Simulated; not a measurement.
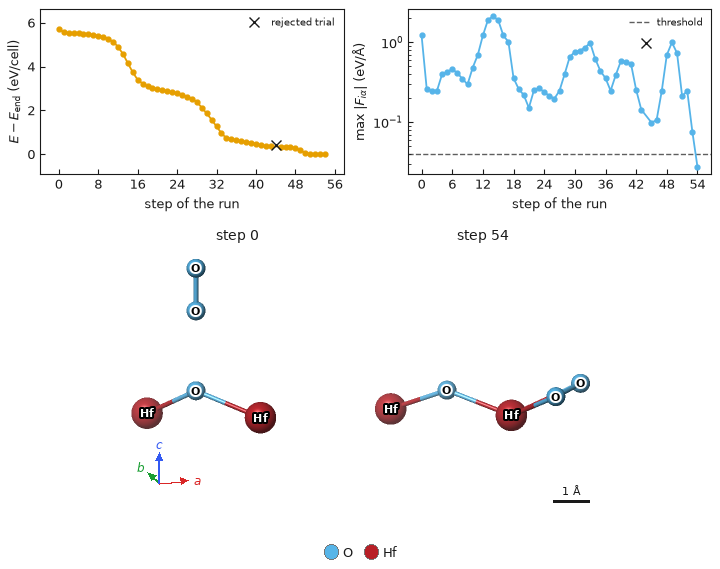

First and last geometry of a constrained relaxation of a slab of composition Hf4O9 (cut from the P2_1/c phase), with the history of the run. Style: ball-and-stick. Shown: the atoms within 5.0 Å of the atom that moves most (axes of the 2 × 2 repeat of the cell, outlined in the plane, without the vacuum (origin shifted)), slightly off an axis.

Case: 1 O2 a cell, upright, over a top O site. The slab is the (0 0 1) face of HfO2 with O2 on it. 12 atoms are held fixed.

The calculation used DFT PBE+D3(BJ), scalar-relativistic, plane waves, PAW.

Input file:
```yaml
crystal:
  lattice:
    - [5.1260959495, 0.0, 0.0]
    - [0.0, 5.2021810315, 0.0]
    - [0.0, 0.0, 28.9821087261]
  atoms:
    - { symbol: O, position: [0.6347922141, 0.2419181661, 0.2760323645] }
    - { symbol: O, position: [0.5361300051, 0.7580818339, 0.2835555465] }
    - { symbol: O, position: [0.1832406017, 0.3358219371, 0.3083451252] }
    - { symbol: Hf, position: [0.8445046143, 0.5424419733, 0.3173870306] }
    - { symbol: Hf, position: [0.4118787145, 0.0424419733, 0.3324778087] }
    - { symbol: O, position: [0.0731427271, 0.8358219371, 0.341519714] }
    - { symbol: O, position: [0.7202533237, 0.2580818339, 0.3663092926] }
    - { symbol: O, position: [0.6215911147, 0.7419181661, 0.3738324747] }
    - { symbol: O, position: [0.2687017113, 0.1641780629, 0.3986220534] }
    - { symbol: Hf, position: [0.9299657239, 0.9575580267, 0.4076639587] }
    - { symbol: Hf, position: [0.4973398241, 0.4575580267, 0.4227547369] }
    - { symbol: O, position: [0.1586038367, 0.6641780629, 0.4317966422] }
    - { symbol: O, position: [0.8059420773, 0.2460643752, 0.4592391963] }
    - { symbol: O, position: [0.7067389954, 0.7615639889, 0.4677095216] }
    - { symbol: O, position: [0.3491442604, 0.3320972748, 0.4906002937] }
    - { symbol: Hf, position: [0.0175367478, 0.5413108606, 0.4967818387] }
    - { symbol: Hf, position: [0.5904578162, 0.0520259301, 0.5130991765] }
    - { symbol: O, position: [0.2455561071, 0.8350207805, 0.5251222792] }
    - { symbol: O, position: [0.8783699554, 0.2748950108, 0.5496114496] }
    - { symbol: O, position: [0.7865197476, 0.7638674383, 0.5599760197] }
    - { symbol: O, position: [0.4223970712, 0.180770282, 0.5813531491] }
    - { symbol: Hf, position: [0.11465074, 0.9534604195, 0.5880562736] }
    - { symbol: Hf, position: [0.6193644276, 0.4853909494, 0.5990535974] }
    - { symbol: O, position: [0.3129573346, 0.6861992271, 0.6205619118] }
    - { symbol: O, position: [0.3129573346, 0.6861992271, 0.7006112975], spin: 2.0 }
    - { symbol: O, position: [0.3129573346, 0.6861992271, 0.7432203434] }
basis:
  ecutwfc: 420
kpoints:
  mp_grid: { grid: [3, 3, 1] }
hamiltonian:
  xc: pbe
  dispersion: d3bj
scf:
  occupations: { method: gaussian, width: 0.05 }
output:
  forces: true
  eigenvalues: true
  populations: true
  write_density: true
  write_potential: true
  elf: true
  volumetric_format: npy
magnetization:
  spin_polarized: true
relax:
  adjacent_minimum: "off"
  f_tol: 0.04
  max_steps: 100
  constraints: [{ sites: [0, 1, 2, 3, 4, 5, 6, 7, 8, 9, 10, 11] }]
efield:
  axis: 3
  dipole_correction: true
  ramp_width: 0.04
```

Command:
```bash
dft run input.yaml --threads 8 --pin off --max-ram 20480MiB --backend cpu --events-out ev --progress --plain --runs-dir out
```

Read the history and describe the run.

It converged. The atom that moves furthest is O26 (4.98 Å at 51° to the normal (−c side)). By element the largest moves are O 4.98 Å, Hf 0.22 Å. The cell doesn't change. Among the contacts that change: Hf23–O26 4.584 → 2.212 Å, Hf23–O25 3.496 → 2.182 Å, O25–O26 1.235 → 1.506 Å, Hf22–O24 1.963 → 2.019 Å. New near contacts form, among them: Hf23–O25 (3.50 → 2.18 Å), Hf23–O26 (4.58 → 2.21 Å). Among the angles between lasting bonds that change: Hf22–O24–Hf23 129.1° → 141.3°. After 53 accepted moves (54 points after the start) the energy has fallen by 5.725 eV per cell of the calculation. The largest force component left free by the constraints goes from 1.2 to 0.028 eV/Å. The line search rejected the trial step at point 44 of the run, counted from 0. The program noted that the starting moments weren't kept. The run may lie on a higher electronic state than the lowest, so the end point isn't shown to be the ground-state structure.

Limits of the set-up: the periodic images lie only 5.1 Å apart, so the values are limited by the cell's size.

Run time: the PBE+D3(BJ) relaxation behind this (26 atoms in its input) needed 57 min (wall time) on 8 threads of Arm Neoverse V1, with a peak memory of 5.6 GiB. The host was shared with other jobs. The program was a development build.
